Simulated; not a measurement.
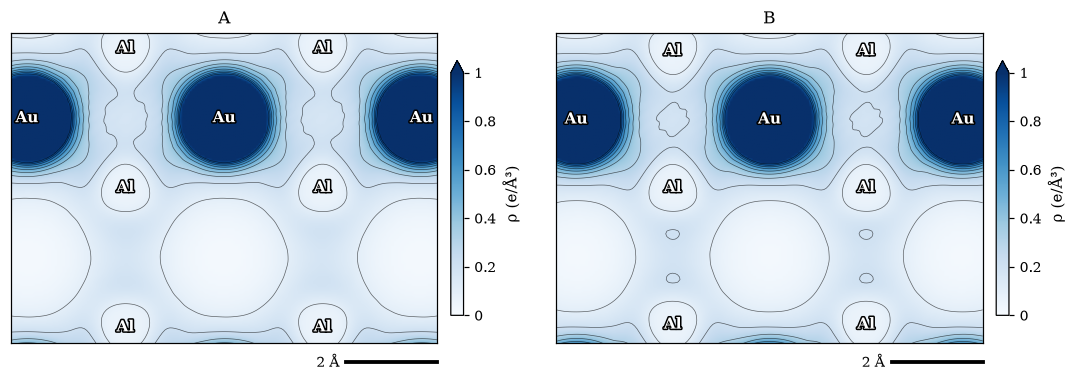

Al2Au. The valence pseudo-density of two cells that differ in size, on the (101̄) plane of each (indices in the axes of the calculation cell), at one length scale and on one colour scale: A has 19.1 Å³ an atom and B 18.0.

Space group Fm-3m; computed without spin polarisation.

Computed with DFT PBEsol, scalar-relativistic, plane waves, PAW.

The density is the valence pseudo-density of a PAW calculation; it isn't the true density close to the nuclei.

The larger cell:

```
Al Au
1.0
     0.00000    3.06036    3.06036
     3.06036    0.00000    3.06036
     3.06036    3.06036    0.00000
Al Au
2 1
Direct
  0.25000 0.25000 0.25000
  0.75000 0.75000 0.75000
  0.00000 0.00000 0.00000
```

The smaller cell: a = 4.245 Å, b = 4.245 Å, c = 4.245 Å, α = 60.00°, β = 60.00°, γ = 60.00°.

### What does the compression do to the bonding and the properties?

From the larger cell to the smaller, the shortest Al–Au contact goes from 2.65 to 2.60 Å, and the density at its midpoint from 0.38 to 0.41 e/Å³; the pressure goes from −6 to 0.0 GPa.

Wall-clock times with 3 atoms in the input: PBEsol single point, 4.2 s; PBEsol cell relaxation, 14 s. They ran on one thread of Arm Neoverse V1. This isn't a like-for-like benchmark. The hosts were shared, so the times are rough. The program was a development build.
